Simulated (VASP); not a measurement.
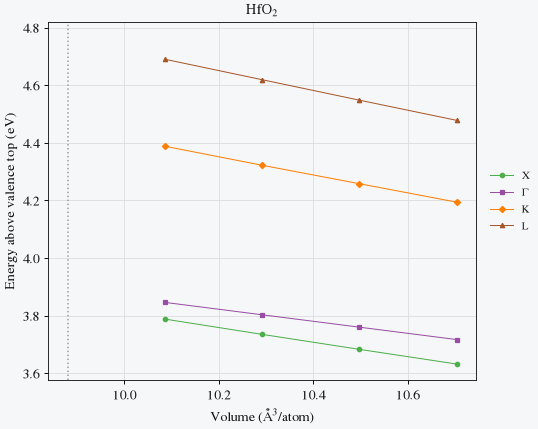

Lowest conduction level at each named k point, counted from the valence-band top at X. One run is left out (dotted line).

System: fluorite-type HfO2, space group Fm-3m, 3 atoms in the primitive cell. The cell is scaled uniformly. VASP; LDA, VASP PAW LDA potentials, release 64 (Hf_pv, O), no spin polarisation, no spin-orbit coupling, 8×8×8 k mesh, 520 eV cutoff.

| volume | X (eV) | Γ (eV) | K (eV) | L (eV) | pressure (GPa) |
| --- | --- | --- | --- | --- | --- |
| 10.09 Å³/atom | 3.79 | 3.85 | 4.39 | 4.69 | 6.5 |
| 10.29 Å³/atom | 3.73 | 3.80 | 4.32 | 4.62 | 0.4 |
| 10.50 Å³/atom | 3.68 | 3.76 | 4.26 | 4.55 | −5.1 |
| 10.70 Å³/atom | 3.63 | 3.72 | 4.19 | 4.48 | −10.1 |

Estimate the values at 9.88 Å³/atom.

Fits through the other points against the logarithm of the volume give 3.84 eV at X, 3.89 eV at Γ, 4.46 eV at K and 4.76 eV at L (straight lines). The run itself gives 3.84, 3.89, 4.46 and 4.76 eV, within 0.01 eV of the estimates.

Spin-orbit coupling is left out, which matters for Hf. LDA, GGA and most meta-GGA functionals understate gaps. The usual form of HfO2 is monoclinic (baddeleyite).

Cost: 5 timed runs behind this (LDA equation of state; inputs of 3 atoms) took 7 to 8 s of wall time each (median 7.9 s), on one MPI rank of Intel Xeon Platinum 8559C (Emerald Rapids). Launch command: `mpirun -np 1 vasp_std > vasp.out`. The hosts were shared with other jobs.
